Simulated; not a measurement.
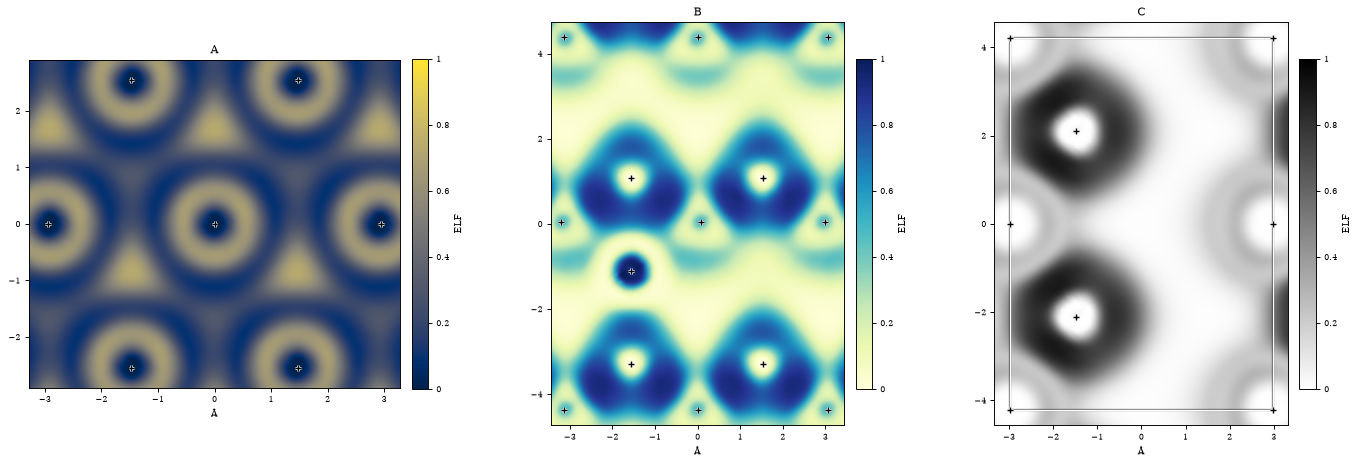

The ELF of 3 systems, each on a plane through atoms (crosses mark nuclei in the plane).

Level of theory: DFT PBE, scalar-relativistic, plane waves, PAW.

System 1: LiSi$_{8}$C$_{8}$ (cell with a defect), the (011̄) plane of the calculation cell. Spin-polarised.

```xyz
17
Lattice="0.0000 4.3797 -4.3797 4.3797 4.3797 0.0000 4.3797 0.0000 -4.3797" Properties=species:S:1:pos:R:3 pbc="T T T"
Si    3.2968    3.2968   -3.2968
Si    5.4627    5.4627   -3.2968
Si    3.2968    5.4627   -5.4627
Si    5.4132    7.7259   -5.4132
Si    5.4627    3.2968   -5.4627
Si    7.7259    5.4132   -5.4132
Si    5.4132    5.4132   -7.7259
Si    7.7259    7.7259   -7.7259
C     6.5696    4.3942   -6.5696
C     8.7450    6.5696   -6.5696
C     6.5696    6.5696   -8.7450
C     0.0000    0.0000    0.0000
C     4.3797    4.3797   -4.3797
C     6.5696    6.5696   -4.3942
C     4.3942    6.5696   -6.5696
C     6.5696    8.7450   -6.5696
Li    6.5696    6.5696   -6.5696
```

System 2: InP, the (011) plane of the conventional cell. Space group F-43m.

```xyz
8
Lattice="5.9601 0.0000 0.0000 0.0000 0.0000 -5.9601 0.0000 5.9601 0.0000" Properties=species:S:1:pos:R:3 pbc="T T T"
In    2.9800    0.0000   -2.9800
In    0.0000    2.9800   -2.9800
In    0.0000    0.0000    0.0000
In    2.9800    2.9800    0.0000
P     1.4900    1.4900   -4.4701
P     4.4701    4.4701   -4.4701
P     4.4701    1.4900   -1.4900
P     1.4900    4.4701   -1.4900
```

System 3: Ti, the (11̄0) plane of the calculation cell. Space group P6₃/mmc; computed without spin polarisation.

> Which map belongs to which system?

Panel A is system 3, Ti: the plane holds Ti. Ti–Ti (2.94 Å): the ELF is about 0.25 at the midpoint: no localised pair shows between them. Panel B is system 1, LiSi$_{8}$C$_{8}$: the plane holds Si, C and Li. Si–C (1.79 Å): the ELF peaks at about 0.90 between the atoms. Panel C is system 2, InP: the plane holds In and P. In–P (2.58 Å): the ELF peaks at about 0.90 in the valence shell of P, 0.9 Å from its nucleus, and is about 0.55 at the midpoint.

Wall time of the runs: PBE cell relaxation (2 atoms), 4.6 s on 2 threads of Arm Neoverse V2; PBE relaxation (17 atoms), 17 s on 4 threads of Arm Neoverse V1; PBE single point (8 atoms), 5.1 min on one thread of Arm Neoverse V1. Launch command of the longest: `dft run input.yaml --threads 1 --pin off --max-ram 2560MiB --backend cpu --events-out ev --progress --plain --runs-dir out`. This isn't a like-for-like benchmark. The hosts were shared, so the times are rough. The program was a development build.
